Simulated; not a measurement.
## SrB$_{6}$: a changed input and its effect

System: SrB$_{6}$ (Pm-3m, 7 atoms in the cell).
Method of the first run: DFT, r2SCAN, plane waves, PAW, no spin polarisation.

The structure derives from an entry of the Crystallography Open Database. The geometry comes from this level: r2SCAN. Text and figures count atoms from 1; the logs count them from 0 in places.

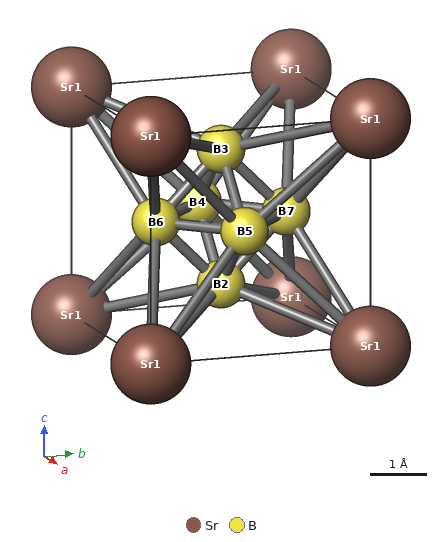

**Figure 1.** The structure as given in the input (ball-and-stick view of the cell of the calculation, seen slightly off an axis; atoms are numbered from 1 in the order of the input).

The input, the first run:
```yaml
crystal:
  lattice:
    - [4.1883832447, 0.0, 0.0]
    - [0.0, 4.1883832447, 0.0]
    - [0.0, 0.0, 4.1883832447]
  atoms:
    - { symbol: Sr, position: [0.0, 0.0, 0.0] }
    - { symbol: B, position: [0.5, 0.5, 0.2033782902] }
    - { symbol: B, position: [0.5, 0.5, 0.7966217098] }
    - { symbol: B, position: [0.2033782902, 0.5, 0.5] }
    - { symbol: B, position: [0.7966217098, 0.5, 0.5] }
    - { symbol: B, position: [0.5, 0.2033782902, 0.5] }
    - { symbol: B, position: [0.5, 0.7966217098, 0.5] }
kpoints:
  mp_grid: { grid: [6, 6, 6] }
  band_path:
    path:
      - [0.0, 0.0, 0.0]
      - [0.0, 0.5, 0.0]
      - [0.5, 0.5, 0.0]
      - [0.5, 0.5, 0.5]
      - [0.0, 0.45, 0.0]
    npoints: 1
hamiltonian:
  xc: r2scan
scf:
  occupations: { method: fermi_dirac, width: 0.02 }
  n_extra_bands: 5
output:
  forces: true
  stress: true
  eigenvalues: true
```

Launched with:
```bash
dft run input.yaml --threads 4 --pin off --max-ram 9216MiB --backend cpu --events-out ev --progress --plain --runs-dir out
```

Hardware: 4 threads of Arm Neoverse V2, 24 GiB of memory available, shared host.

Output, shortened to warnings, some set-up lines, iterations and results (the first run):
```
Basis set: ecut = 500 eV, 1863 PW (Γ), exchange–correlation on 128×128×128 points (64 copies of the dense FFT grid, shifted against one another)
Symmetry: 48 space group operations
k-points: 20 of 216
Initial density: superposition of atomic densities (neutral atoms: chi_scale 0, normalization atom), corrected by the library's trained network
[...]
SCF iter   1: F=—  HF=-4498.009556 eV  |F-HF|=—  |Δ(HF+E_count)|=         —  Δρ=4.60e-3  dr2=1.03e-2  dr2_τ=8.67e-1  ethr=1.77e-3  ⟨swp⟩=10.4  Hψ=2856  notcnv=0
SCF iter   2: F=—  HF=-4498.133050 eV  |F-HF|=—  |Δ(HF+E_count)|=   1.23e-1  Δρ=3.67e-3  dr2=5.37e-3  dr2_τ=1.68e-4  ethr=3.69e-5  ⟨swp⟩=3.1  Hψ=967  notcnv=0  defer=18
SCF iter   3: F=—  HF=-4498.133851 eV  |F-HF|=—  |Δ(HF+E_count)|=   8.01e-4  Δρ=5.44e-4  dr2=5.27e-4  dr2_τ=1.40e-4  ethr=1.92e-5  ⟨swp⟩=2.9  Hψ=635  notcnv=0  defer=18
SCF iter   4: F=—  HF=-4498.133771 eV  |F-HF|=—  |Δ(HF+E_count)|=   8.06e-5  Δρ=5.68e-4  dr2=2.03e-4  dr2_τ=7.85e-6  ethr=1.88e-6  ⟨swp⟩=2.5  Hψ=629  notcnv=0  defer=18
SCF iter   5: F=—  HF=-4498.133753 eV  |F-HF|=—  |Δ(HF+E_count)|=   1.76e-5  Δρ=9.47e-5  dr2=4.66e-6  dr2_τ=7.40e-7  ethr=7.24e-7  ⟨swp⟩=2.0  Hψ=530  notcnv=0  defer=18
SCF iter   6: F=—  HF=-4498.133755 eV  |F-HF|=—  |Δ(HF+E_count)|=   2.16e-6  Δρ=2.74e-5  dr2=5.37e-7  dr2_τ=3.15e-8  ethr=1.66e-8  ⟨swp⟩=2.0  Hψ=625  notcnv=0  defer=18
SCF iter   7: F=-4498.133755 eV  HF=-4498.133755 eV  |F-HF|=3.34e-8  |Δ(HF+E_count)|=   5.31e-8  Δρ=1.19e-5  dr2=9.05e-8  dr2_τ=2.35e-9  ethr=3.57e-10  ⟨swp⟩=10.8  Hψ=2016  …
SCF 1 converged in 7 iterations: F = -4498.133755 eV  dr2 = 9.05e-8
NSCF: frozen V_eff on 5 k-points
SCF converged after 7 iterations
Free energy (F): -4498.133755 eV
Harris-Foulkes:  -4498.133755 eV  (|F-HF|=3.34e-8)
Internal energy: -4498.132956 eV  (E = F + TS)
E sigma→0 (E₀):  -4498.133355 eV
Entropy (-TS):   -0.000800 eV (-0.114 meV/atom)
Fermi energy:    8.934407 eV
--- Per-component energies (eV) ---
  E_band       = -41.502982
  E_kinetic    = 544.532868
  E_local      = -737.062129  (includes V_loc(G=0)·N_el)
  E_nonlocal   = 268.256597
  E_hartree    = 174.391363
  E_xc         = -354.685325
  E_vxc        = -428.779343  (∫ρ·V_xc dr)
  E_paw        = -3196.075270  (= ΣΔE_a)
  E_vpaw       = -58.434246  (= ΣTr[D̂ρ^β])
  E_aug_tail   = -0.000010  (compensation charges beyond the density's cutoff)
  E_vtau       = 21.198842  (kinetic-family band-sum trace: ∫τ·v_τ [+ j·A + Jᵃ·Aᵃ] dr)
  E_ewald      = -1197.234361
  E_core_change = -0.256689  (= ΣΔE_core)
  E_smearing   = -0.000800  (= −TS)
  E_closure    = -0.000000  (closes the sum)
  Σ components = -4498.133755   (vs F -4498.133755, Δ=0.00e0)
--- Forces (eV/Å), atoms counted from 1 ---
  atom   1  Sr    -0.00000000    -0.00000000    -0.00000000
  atom   2  B      0.00000000     0.00000000    -0.00017820
  atom   3  B      0.00000000     0.00000000     0.00017820
  atom   4  B     -0.00017820     0.00000000     0.00000000
  atom   5  B      0.00017820    -0.00000000     0.00000000
  atom   6  B     -0.00000000    -0.00017820     0.00000000
  atom   7  B      0.00000000     0.00017820     0.00000000
  max |Σ_I F_I| component: 8.10e-18 eV/Å
--- Stress (GPa, compression-positive) ---
        0.002098       0.000000       0.000000
        0.000000       0.002098       0.000000
        0.000000       0.000000       0.002098
  P = ⅓ Tr σ = 0.0021 GPa (0.021 kbar)
```

For the second run the input was changed thus:
```diff
-      - [0.0, 0.0, 0.0]
-      - [0.0, 0.5, 0.0]
-      - [0.5, 0.5, 0.0]
-      - [0.5, 0.5, 0.5]
-      - [0.0, 0.45, 0.0]
-    npoints: 1
+      - [[0.0, 0.0, 0.0], [1.843370765097e-51, 0.5, -3.065510535343e-35], [0.5, 0.5, -6.322615479145e-35], [0.0, 0.0, 0.0], [0.5, 0.5, 0.5], [1.843370765097e-51, 0.5, -3.065510535343e-35]]
+      - [[0.5, 0.5, 0.5], [0.5, 0.5, -6.322615479145e-35]]
+    npoints: 10
-  xc: r2scan
+  xc: pbe
```

Predict how the results change.

The total energies belong to different methods, so their difference says nothing on which is more stable or more accurate. The pressure goes from 0.00 to 0.97 GPa. The largest force goes from 0.000 to 0.115 eV/Å. The functional changes from r2SCAN to PBE. The SCF takes 6 iterations against 7. The default cutoff goes from 500 to 420 eV with the change. The plane waves at Γ go from 1863 to 1365.

Output, shortened to warnings, some set-up lines, iterations and results (the second run):
```
Basis set: ecut = 420 eV, 1365 PW (Γ), exchange–correlation on 60×60×60 points (8 copies of the dense FFT grid, shifted against one another)
Symmetry: 48 space group operations
k-points: 20 of 216
Initial density: superposition of atomic densities (neutral atoms: chi_scale 0, normalization atom), corrected by the library's trained network
[...]
SCF iter   1: F=—  HF=-4482.872560 eV  |F-HF|=—  |Δ(HF+E_count)|=         —  Δρ=1.43e-3  dr2=1.08e-3  ethr=1.77e-3  ⟨swp⟩=10.6  Hψ=2798  notcnv=0
SCF iter   2: F=—  HF=-4482.873726 eV  |F-HF|=—  |Δ(HF+E_count)|=   1.17e-3  Δρ=7.03e-4  dr2=1.34e-4  ethr=3.84e-6  ⟨swp⟩=3.0  Hψ=986  notcnv=0  defer=12
SCF iter   3: F=—  HF=-4482.873925 eV  |F-HF|=—  |Δ(HF+E_count)|=   1.99e-4  Δρ=3.61e-4  dr2=3.56e-5  ethr=4.78e-7  ⟨swp⟩=2.0  Hψ=528  notcnv=0  defer=12
SCF iter   4: F=—  HF=-4482.873992 eV  |F-HF|=—  |Δ(HF+E_count)|=   6.73e-5  Δρ=1.59e-5  dr2=1.04e-7  ethr=1.27e-7  ⟨swp⟩=2.5  Hψ=625  notcnv=0  defer=12
SCF iter   5: F=-4482.873992 eV  HF=-4482.873992 eV  |F-HF|=1.97e-10  |Δ(HF+E_count)|=   1.39e-7  Δρ=2.61e-6  dr2=6.46e-9  ethr=3.72e-10  ⟨swp⟩=2.0  Hψ=612  notcnv=0  defer=12
SCF iter   6: F=-4482.873992 eV  HF=-4482.873992 eV  |F-HF|=4.50e-10  |Δ(HF+E_count)|=   1.72e-9  Δρ=6.24e-7  dr2=7.38e-10  ethr=2.31e-11  ⟨swp⟩=6.1  Hψ=1664  notcnv=0
SCF 1 converged in 6 iterations: F = -4482.873992 eV  dr2 = 7.38e-10
NSCF: frozen V_eff on 62 k-points
SCF converged after 6 iterations
Free energy (F): -4482.873992 eV
Harris-Foulkes:  -4482.873992 eV  (|F-HF|=4.50e-10)
Internal energy: -4482.873350 eV  (E = F + TS)
E sigma→0 (E₀):  -4482.873671 eV
Entropy (-TS):   -0.000642 eV (-0.092 meV/atom)
Fermi energy:    8.889073 eV
--- Per-component energies (eV) ---
  E_band       = -27.166061
  E_kinetic    = 545.431116
  E_local      = -740.392585  (includes V_loc(G=0)·N_el)
  E_nonlocal   = 270.440948
  E_hartree    = 174.520593
  E_xc         = -369.221949
  E_vxc        = -394.875772  (∫ρ·V_xc dr)
  E_paw        = -3166.417095  (= ΣΔE_a)
  E_vpaw       = -56.810876  (= ΣTr[D̂ρ^β])
  E_aug_tail   = -0.000018  (compensation charges beyond the density's cutoff)
  E_ewald      = -1197.234361
  E_smearing   = -0.000642  (= −TS)
  E_closure    = 0.000000  (closes the sum)
  Σ components = -4482.873992   (vs F -4482.873992, Δ=0.00e0)
--- Forces (eV/Å), atoms counted from 1 ---
  atom   1  Sr    -0.00000000     0.00000000     0.00000000
  atom   2  B     -0.00000000    -0.00000000    -0.11518703
  atom   3  B     -0.00000000     0.00000000     0.11518703
  atom   4  B     -0.11518703     0.00000000     0.00000000
  atom   5  B      0.11518703    -0.00000000     0.00000000
  atom   6  B     -0.00000000    -0.11518703    -0.00000000
  atom   7  B      0.00000000     0.11518703     0.00000000
  max |Σ_I F_I| component: 5.55e-17 eV/Å
--- Stress (GPa, compression-positive) ---
        0.965881       0.000000       0.000000
        0.000000       0.965881       0.000000
        0.000000       0.000000       0.965881
  P = ⅓ Tr σ = 0.9659 GPa (9.659 kbar)
```

The two runs side by side:

| quantity | the first run | the second run |
| --- | --- | --- |
| outcome | converged | converged |
| free energy per atom (eV) | −642.5905 | −640.4106 |
| pressure (GPa) | 0.00 | 0.97 |
| largest force (eV/Å) | 0.000 | 0.115 |
| SCF iterations | 7 | 6 |
| irreducible k-points | 20 | 20 |
| plane waves at Γ | 1863 | 1365 |
| wall time (shared host) | 1.6 s | 1.1 s |
